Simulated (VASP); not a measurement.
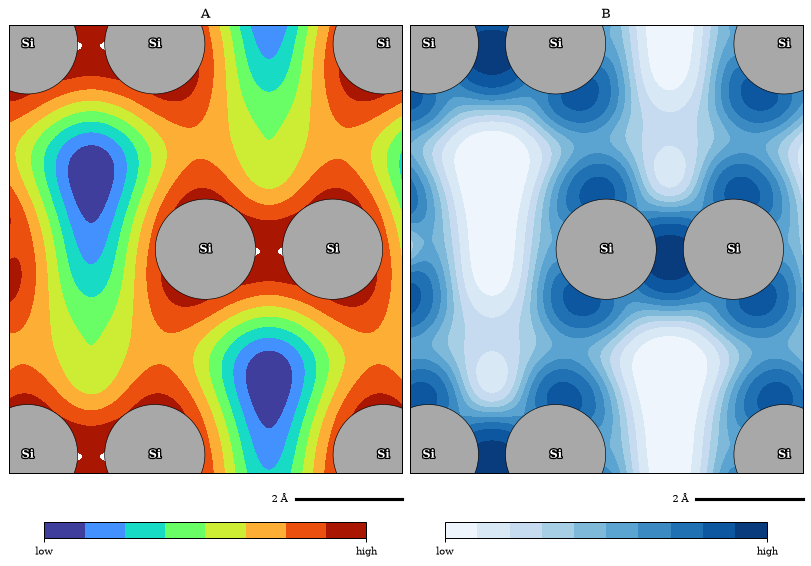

Si: 2 fields on the (101) plane of the conventional cell, with unlabelled colour scales. Grey discs cover the atomic cores.

Space group I4/mmm; a structure from a database of computed crystals, not necessarily the ambient phase; changed on purpose from its base cell (functional PBEsol, strained and moved within the space group).

The calculation used Kohn-Sham DFT of a periodic cell, PBEsol, VASP PAW PBE potentials, recommended (VASP).

Which field does each panel show? The fields are: electron localisation function and valence pseudo-density.

Answer. Panel A: valence pseudo-density. Panel B: electron localisation function.

Run time: the PBEsol single point behind this (4 atoms in its input) took 2.1 min of wall time on one MPI rank of Intel Xeon Platinum 8488C (Sapphire Rapids). The host was shared with other jobs, which can slow a run.
